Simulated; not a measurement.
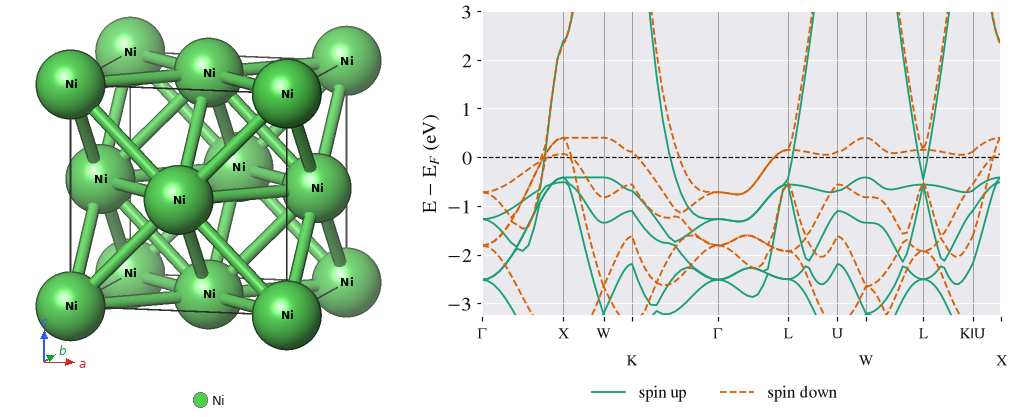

Band structure, beside the structure. Energies are counted from the Fermi level.

Structure: fcc Ni, space group Fm-3m, 1 atom in the primitive cell; cubic a = 3.475 Å.

Method: PBE, built-in PAW, collinear spin, ferromagnetic start, no spin-orbit coupling, 11×11×11 k mesh, 420 eV cutoff, Fermi-Dirac smearing of 0.05 eV.

### Metal, semiconductor or insulator?

A metal: bands cross the Fermi level along this path.

### Which levels at X lie nearest to the Fermi level?

At X the nearest levels lie 0.42 eV below and 0.07 eV above the Fermi level.

The run ends ferromagnetic, with 0.58 μB a cell. The k mesh is thin for a metal, so its Fermi level is uncertain. The cell is at 8 GPa in this functional.

Time and hardware: the PBE band structure behind this took 1.1 s of wall time on 2 threads of Intel Xeon 6975P-C (Granite Rapids), with a peak memory of 0.33 GiB. The host was shared, and the program was a development build.
